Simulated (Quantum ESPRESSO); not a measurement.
## Energy of HfO₂ along an even scaling of the cell

System: HfO₂ (3 atoms in the cell).
Method: Kohn-Sham DFT of a periodic cell, PBE with D3(BJ), PseudoDojo 0.4.1 SR PBE standard, no spin polarisation (Quantum ESPRESSO 7.5).

The 7 runs differ only in the geometry, by an even scaling of the cell at fixed fractional positions. The structure derives from an entry of the Crystallography Open Database.

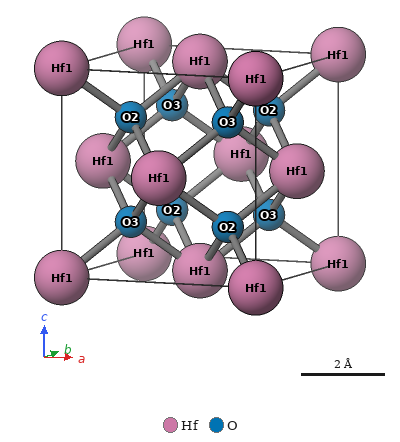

Figure 1. The structure of run 4 (ball-and-stick view of the cell 4 times as large as that of the calculation, set on its symmetry axes, seen slightly off an axis; atoms are numbered from 1 in the order of the input).

**Input of run 4**
```
&CONTROL
  calculation = 'scf'
  prefix = 'pwscf'
  outdir = './tmp'
  pseudo_dir = './pseudo'
  tprnfor = .true.
  tstress = .true.
  disk_io = 'nowf'
/
&SYSTEM
  ibrav = 0
  nat = 3
  ntyp = 2
  ecutwfc = 84
  nbnd = 19
  occupations = 'smearing'
  smearing = 'fd'
  degauss = 0.00367493
  vdw_corr = 'grimme-d3'
  dftd3_version = 4
/
&ELECTRONS
  conv_thr = 6d-10
  electron_maxstep = 120
  mixing_beta = 0.5
/
ATOMIC_SPECIES
Hf   178.4900 Hf.upf
O     15.9990 O.upf
CELL_PARAMETERS angstrom
   0.0000000000    2.5575000000    2.5575000000
   2.5575000000    0.0000000000    2.5575000000
   2.5575000000    2.5575000000    0.0000000000
ATOMIC_POSITIONS crystal
Hf     0.0000000000    0.0000000000    0.0000000000
O      0.7500000000    0.7500000000    0.7500000000
O      0.2500000000    0.2500000000    0.2500000000
K_POINTS automatic
9 9 9 0 0 0
```

Command:
```bash
OMP_NUM_THREADS=1 pw.x -in pw.in > pw.out
```

Lattice vectors (Å) and fractional positions of run 4:
```
   0.000000    2.557500    2.557500
   2.557500    0.000000    2.557500
   2.557500    2.557500    0.000000
Hf  0.000000  0.000000  0.000000
O   0.750000  0.750000  0.750000
O   0.250000  0.250000  0.250000
```

Run 5 differs from it as follows:
```diff
-   0.0000000000    2.5575000000    2.5575000000
-   2.5575000000    0.0000000000    2.5575000000
-   2.5575000000    2.5575000000    0.0000000000
+   0.0000000000    2.5744375797    2.5744375797
+   2.5744375797    0.0000000000    2.5744375797
+   2.5744375797    2.5744375797    0.0000000000
```

**Results, with one run withheld**

```tsv
run	volume per atom (Å³)	free energy per atom, from the lowest run given (meV)	pressure (GPa)	gap on the mesh (eV)
1	10.483	6.73	7.74	4.05
2	10.706	0.00	1.94	3.99
3	10.929	0.93	−3.27	3.93
4	11.152	8.73	−7.94	3.87
5	11.375	?	?	?
6	11.598	42.21	−15.90	3.76
7	11.821	66.66	−19.27	3.70
```

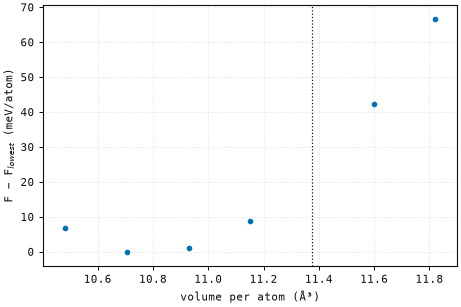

Figure 2. Free energy per atom of the runs given; the dotted line marks run 5.

Fit the runs given and predict run 5.

A cubic polynomial in V^(−2/3) (the Birch–Murnaghan form), fitted to the 6 runs given, misses them by at most 0.01 meV per atom. With x = V^(−2/3) − 0.20098 Å⁻², it reads F = 6.2824 − 3531.8 x + 4.5799e+05 x² + 3.2847e+05 x³ (meV per atom). At run 5 it gives 22.71 meV per atom, and the run itself gives 22.70. The slope of the fit gives a pressure −dF/dV of −12.10 GPa there, and the run prints −12.14 GPa. The fit has its minimum at 10.788 Å³ per atom, where V d²F/dV² gives 256 GPa: the bulk modulus at this level, since symmetry fixes the shape and the positions. The gap on the mesh goes, without turning, from 4.05 eV in run 1 to 3.70 eV in run 7; run 5 has 3.82 eV. These are gaps of this functional on this mesh, which can miss the band edges; they aren't the measured gap.

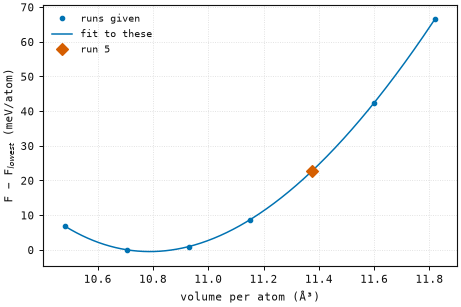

Figure 3. The fit and the withheld run.

**Some lines of the output (run 5)**
```
[...]
     total energy              =    -179.38154023 Ry
     total energy              =    -179.45296870 Ry
     total energy              =    -179.45519371 Ry
     total energy              =    -179.45524887 Ry
     total energy              =    -179.45530210 Ry
     total energy              =    -179.45527791 Ry
     total energy              =    -179.45528429 Ry
     total energy              =    -179.45528417 Ry
     total energy              =    -179.45528421 Ry
     the Fermi energy is    14.0428 ev
!    total energy              =    -179.45528421 Ry
     The total energy is F=E-TS. E is the sum of the following terms:
     Computing stress (Cartesian axis) and pressure
          total   stress  (Ry/bohr**3)                   (kbar)     P=     -121.36
```

Notes: Spin–orbit coupling is left out, which matters for Hf.

Time and hardware: 7 timed runs behind this (PBE+D3(BJ) single point; inputs of 3 atoms) needed 35 to 58 s of wall time each (median 40 s), on one thread of Arm Neoverse V1. The hosts were shared, so the times are rough.
